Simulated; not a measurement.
# I (Im-3m): convergence with k mesh

Aim: find how far k mesh must go before the results for I settle, at HSE06. This setting moves, with any that are tied to it; all else stays.

Program: an electronic-structure code. These are calculated values, not measurements. Logs are shortened: lines on timing, memory, paths and dates and some standing lists are left out, and cuts for length are marked.

### 1 The crystal as given

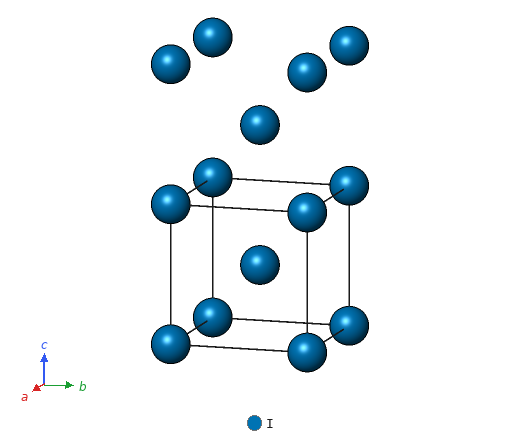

The structure, seen slightly off an axis (iodine blue).

The real solid is made of molecules; this cell is a model form.

### 2 With k mesh 3 × 3 × 3

The input, input.yaml:

```yaml
crystal:
  lattice:
    - [-2.0893754423, 2.0893754423, 2.0893754423]
    - [2.0893754423, -2.0893754423, 2.0893754423]
    - [2.0893754423, 2.0893754423, -2.0893754423]
  atoms:
    - { symbol: I, position: [0.0, 0.0, 0.0] }
hamiltonian:
  xc: hse06
  pseudopotentials: { kind: paw }
kpoints:
  mp_grid: { grid: [3, 3, 3] }
scf:
  occupations: { method: gaussian, width: 0.05 }
output:
  forces: true
  stress: true
  eigenvalues: true
```

Potentials or basis: built-in PAW.

Run with:

```
dft run input.yaml --threads 2 --pin off --max-ram 5632MiB --backend cpu --events-out ev --progress --plain --runs-dir out
```

Run time: 2.4 s. Hardware: 2 threads of Arm Neoverse V2, shared host; peak memory 0.36 GiB.

What came out:

```
Free energy            : -7516.9604 eV
Pressure               : -1.6 GPa
Band gap on the k mesh : none (metal or under the smearing width)
```

### 3 With k mesh 4 × 4 × 4

input.yaml, as its differences from that of step 2:

```diff
@@ -11,3 +11,3 @@
 kpoints:
-  mp_grid: { grid: [3, 3, 3] }
+  mp_grid: { grid: [4, 4, 4] }
 scf:
```

Potentials or basis: built-in PAW.

Run with:

```
dft run input.yaml --threads 2 --pin off --max-ram 5632MiB --backend cpu --events-out ev --progress --plain --runs-dir out
```

It took 3.8 s on 2 threads of Arm Neoverse V2, shared host; peak memory 0.47 GiB.

Results:

```yaml
Free_energy: -7516.9054 eV
Pressure: -2.0 GPa
Band_gap_on_the_k_mesh: none (metal or under the smearing width)
```

### 4 With k mesh 5 × 5 × 5

input.yaml, as its differences from that of step 3:

```diff
@@ -11,3 +11,3 @@
 kpoints:
-  mp_grid: { grid: [4, 4, 4] }
+  mp_grid: { grid: [5, 5, 5] }
 scf:
```

Run with:

```
dft run input.yaml --threads 2 --pin off --max-ram 5632MiB --backend cpu --events-out ev --progress --plain --runs-dir out
```

Wall time 5.8 s (2 threads of Arm Neoverse V2, shared host); peak memory 0.62 GiB.

Results:

- Free energy: -7516.8749 eV
- Pressure: -2.4 GPa
- Band gap on the k mesh: none (metal or under the smearing width)

### 5 With k mesh 7 × 7 × 7

input.yaml, as its differences from that of step 4:

```diff
@@ -11,3 +11,3 @@
 kpoints:
-  mp_grid: { grid: [5, 5, 5] }
+  mp_grid: { grid: [7, 7, 7] }
 scf:
```

Run with:

```
dft run input.yaml --threads 2 --pin off --max-ram 5632MiB --backend cpu --events-out ev --progress --plain --runs-dir out
```

It took 15 s on 2 threads of Arm Neoverse V2, shared host; peak memory 1.2 GiB.

What came out:

| Property | Result |
| --- | --- |
| Free energy | -7516.8035 eV |
| Pressure | -1.7 GPa |
| Band gap on the k mesh | none (metal or under the smearing width) |

### 6 With k mesh 8 × 8 × 8

input.yaml, as its differences from that of step 5:

```diff
@@ -11,3 +11,3 @@
 kpoints:
-  mp_grid: { grid: [7, 7, 7] }
+  mp_grid: { grid: [8, 8, 8] }
 scf:
```

Potentials or basis: built-in PAW.

Run with:

```
dft run input.yaml --threads 2 --pin off --max-ram 5632MiB --backend cpu --events-out ev --progress --plain --runs-dir out
```

Run time: 20 s. Hardware: 2 threads of Arm Neoverse V2, shared host; peak memory 1.7 GiB.

Results (log left out):

- Free energy: -7516.7858 eV
- Pressure: -1.5 GPa
- Band gap on the k mesh: none (metal or under the smearing width)

### 7 With k mesh 10 × 10 × 10

input.yaml, as its differences from that of step 6:

```diff
@@ -11,3 +11,3 @@
 kpoints:
-  mp_grid: { grid: [8, 8, 8] }
+  mp_grid: { grid: [10, 10, 10] }
 scf:
```

Run with:

```
dft run input.yaml --threads 2 --pin off --max-ram 5632MiB --backend cpu --events-out ev --progress --plain --runs-dir out
```

It took 39 s on 2 threads of Arm Neoverse V2, shared host; peak memory 3 GiB.

Results (log left out):

- Free energy: -7516.7908 eV
- Pressure: -1.6 GPa
- Band gap on the k mesh: none (metal or under the smearing width)

### 8 With k mesh 12 × 12 × 12

input.yaml, as its differences from that of step 7:

```diff
@@ -11,3 +11,3 @@
 kpoints:
-  mp_grid: { grid: [10, 10, 10] }
+  mp_grid: { grid: [12, 12, 12] }
 scf:
```

Potentials or basis: built-in PAW.

Run with:

```
dft run input.yaml --threads 2 --pin off --max-ram 5632MiB --backend cpu --events-out ev --progress --plain --runs-dir out
```

Output:

```text
Warning: output.stress: scf.convergence.dr2_threshold = 1e-7 eV (the SCF's general default) is looser than the 1e-10 eV advised for a printed stress (1e-10 eV for each atom of the cell: 1). What an SCF threshold leaves in a stress goes as its square root, and in the free energy as the threshold itself, and one threshold admits the most on a small cell: of the crystals measured, under no hybrid functional and no lock of the moments, on runs that ended without the residual-converged pass, on stresses that held no estimate of that error, the worst erred by over 100 MPa in a component at 1e-7 eV an atom and by under 5 at 1e-10. Set scf.convergence.dr2_threshold to 1e-10 eV or tighter. The threshold is an SCF's pass mark: one that does not reach it within its budget of iterations ends unconverged, or closes short of it on a stop that the run arms, and scf.convergence.dr2_threshold's page says what that costs each kind of run
Warning: output.stress: scf.exx.energy_threshold = 1e-6 eV is looser than the 1e-8 eV advised for a stress under a hybrid functional (1e-8 eV for each atom of the cell: 1). Every SCF of the exchange loop can meet its threshold on dr2 while the loop round them stops early: no threshold on dr2 bounds what that leaves in the stress. Set scf.exx.energy_threshold to 1e-8 eV or tighter. The threshold is the loop's pass mark: a loop that does not reach it within its budget of cycles ends unconverged, and scf.exx.energy_threshold's page has the law
Warning: RAYON_NUM_THREADS=2 ignored (pool sized by the plan → 2); use --threads N
Engine: dft, aarch64-unknown-linux-gnu
Pseudopotentials: kind: paw
Pseudopotential: I, paw, valence charge 17, recommended cutoff 420 eV (normal), I.paw
Functional definition: HSE06
  parameter a = 0.25
  parameter omega = 0.11/bohr
  exchange = pbe_x - a*pbe_x_sr(omega) + a*exact_x_sr(omega)
  correlation = pbe_c
Crystal: 1 atoms, lattice volume = 36.485 Å³
Basis set: ecut = 420 eV, 683 PW (Γ), exchange–correlation on 50×50×50 points (8 copies of the dense FFT grid, shifted against one another)
Bands: 13, of which v1, the nominal top of the filled ones, is band 9 counted from 1 (8 counted from 0)
Symmetry: 48 space group operations
Space group: Im-3m (ITA 229), of the structure as read, at distance tolerance 3.3e-5 Å
k-points: 72 of 1728
Non-local potential: I, projectors of the file, l = 0: 2, l = 1: 2, l = 2: 2, l = 3: 2
PAW form: soft (Blöchl's): semilocal exchange-correlation on the pseudo side does not see the compensation charge
PAW frozen core: I, regenerated for the run's functional, and the local potential with it (the file was generated under x = pbe(κ = 0.804, μ = 0.2195149727645171), c = pbe(β = 0.06672455060314922))
PAW one-centre angular grid: I, 590 points (default); XC on 96 Gauss nodes
Initial density: superposition of atomic densities (neutral atoms: chi_scale 0, normalization atom), corrected by the library's trained network
Initial wavefunctions: pseudopotential atomic-orbital guess
[... 35 lines left out ...]
Stability not checked: this state was not tested for a lower state beside it, because the functional holds exact exchange (a hybrid, or Hartree-Fock), whose exchange loop this test does not read (fock_operator; see scf.lower_state_search)
Free energy (F): -7516.795642 eV
Frozen-core exchange: fock
Harris-Foulkes:  -7516.795642 eV  (|F-HF|=9.22e-10)
Internal energy: -7516.792060 eV  (E = F + TS)
E sigma→0 (E₀):  -7516.793851 eV
Entropy (-TS):   -0.003582 eV (-3.582 meV/atom)
Fermi energy:    6.449494 eV
--- Per-component energies (eV) ---
  E_band       = -403.740167
  E_kinetic    = 187.318183
  E_local      = -1784.913264  (includes V_loc(G=0)·N_el)
  E_nonlocal   = -93.060855
  E_hartree    = 931.648531
  E_xc         = -102.788963
  E_vxc        = -102.426325  (∫ρ·V_xc dr)
  E_exx        = -49.552957  (= α·E_x^exact, valence–valence)
  E_paw        = -4792.981365  (= ΣΔE_a)
  E_vpaw       = -374.851134  (= ΣTr[D̂ρ^β])
  E_aug_tail   = -0.000007  (compensation charges beyond the density's cutoff)
  E_ewald      = -1812.103841
  E_core_change = -0.357521  (= ΣΔE_core)
  E_smearing   = -0.003582  (= −TS)
  E_closure    = -0.000000  (closes the sum)
  Σ components = -7516.795642   (vs F -7516.795642, Δ=9.09e-13)
--- Forces (eV/Å), atoms counted from 1 ---
  atom   1  I     -0.00000000     0.00000000    -0.00000000
  max |Σ_I F_I| component: 8.02e-30 eV/Å
--- Stress (GPa, compression-positive) ---
       -1.714674       0.000000      -0.000000
        0.000000      -1.714674      -0.000000
       -0.000000       0.000000      -1.714674
  P = ⅓ Tr σ = -1.7147 GPa (-17.147 kbar)
--- Band table (eV; the first three rows and the last of 72) ---
  k-point 0: bands = ["-41.1176", "-41.1176", "-41.1176", "-41.1130", "-41.1130", "-8.2315", "7.3940", "7.3940", "7.3940", "14.0856", "17.2440", "17.2440", "17.2440"]
  k-point 1: bands = ["-41.1177", "-41.1173", "-41.1170", "-41.1131", "-41.1131", "-8.1493", "6.8207", "7.2252", "7.3705", "14.5396", "16.8284", "16.9963", "17.6221"]
  k-point 2: bands = ["-41.1179", "-41.1165", "-41.1152", "-41.1135", "-41.1133", "-7.9127", "5.5270", "6.8039", "7.3045", "14.8743", "16.0765", "16.9196", "18.6706"]
  k-point 71: bands = ["-41.1173", "-41.1173", "-41.1090", "-41.1090", "-41.1090", "-5.6082", "3.4760", "3.4760", "3.4760", "11.6426", "11.6426", "23.4997", "23.4997"]
```

Run time: 88 s. Hardware: 2 threads of Arm Neoverse V2, shared host; peak memory 3.7 GiB.

What came out:

| Property | Result |
| --- | --- |
| Free energy | -7516.7956 eV |
| Pressure | -1.7 GPa |
| Band gap on the k mesh | none (metal or under the smearing width) |

### 9 With k mesh 15 × 15 × 15

input.yaml, as its differences from that of step 8:

```diff
@@ -11,3 +11,3 @@
 kpoints:
-  mp_grid: { grid: [12, 12, 12] }
+  mp_grid: { grid: [15, 15, 15] }
 scf:
```

Potentials or basis: built-in PAW.

Run with:

```
dft run input.yaml --threads 2 --pin off --max-ram 5632MiB --backend cpu --events-out ev --progress --plain --runs-dir out
```

Run time: 14 min. Hardware: 2 threads of Arm Neoverse V2, shared host.

The run was cut off at its time limit.

### 10 The series at a glance

```csv
k mesh,"energy less the tightest run, at zero smearing (meV/atom)",pressure (GPa),SCF cycles,CPU time (s),peak memory (GiB)
3 × 3 × 3,-163.35,-1.57,13,3.9,0.36
4 × 4 × 4,-106.32,-2.03,14,6.5,0.47
5 × 5 × 5,-80.68,-2.37,11,11,0.62
7 × 7 × 7,-8.63,-1.68,12,28,1.2
8 × 8 × 8,9.19,-1.54,13,38,1.7
10 × 10 × 10,4.32,-1.64,14,76,3
12 × 12 × 12,0.00,-1.71,14,170,3.7
15 × 15 × 15,timed out after 840 s,-,-,-,-
```

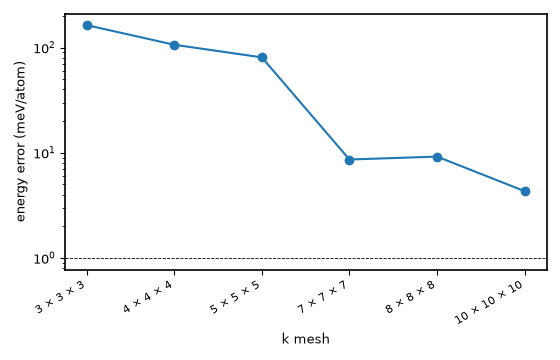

Size of the energy error against the tightest run, which is left out; errors under 0.01 meV/atom are drawn at 0.01, and the dashed line marks 1 meV/atom.

Against the tightest run, the pressure stays within 0.1 GPa from 10 × 10 × 10 on. Not settled before the last step: the energy (to 1 meV/atom). Meshes of other sizes hit other points, so gaps and Fermi surfaces needn't settle smoothly. The tightest run that finished is the yardstick and may itself not be fully converged.

Caveats: an odd number of electrons without spin polarisation forces a metal; a magnetic or distorted state may lie lower; the PAW data sets come from PBE, with cores solved anew for the run's functional, which leaves a small shift of forces and pressure; the thresholds are loose for stress.
